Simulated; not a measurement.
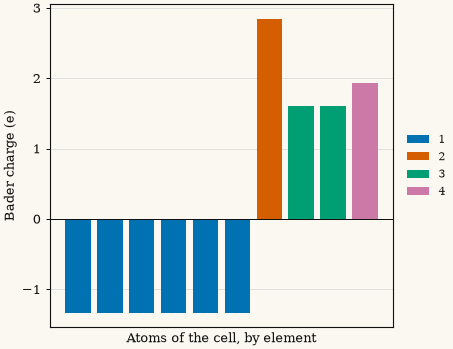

Bader charges of the atoms (positive: electrons lost).

Structure: Sr₂TaGaO₆, space group I4/m (No. 87), 10 atoms in the cell, a database entry, rescaled.

Level of theory: DFT with PBE, PAW plane waves, no spin polarisation, 6×6×6 k mesh, 420 eV cutoff.

### Which number is which element?

1 is O; 2 is Ta; 3 is Sr; 4 is Ga. The Bader charges are Ta +2.84 e, Ga +1.94 e, Sr +1.60 e and O −1.33 e.

The atoms aren't at rest in this cell (largest force 0.3 eV/Å), so the relaxed material can differ. Spin-orbit coupling is left out, which matters for Ta.

Cost: the run behind this (10 atoms in its input) needed 2.2 min of wall time on one thread (processor not recorded). The program was a development build.
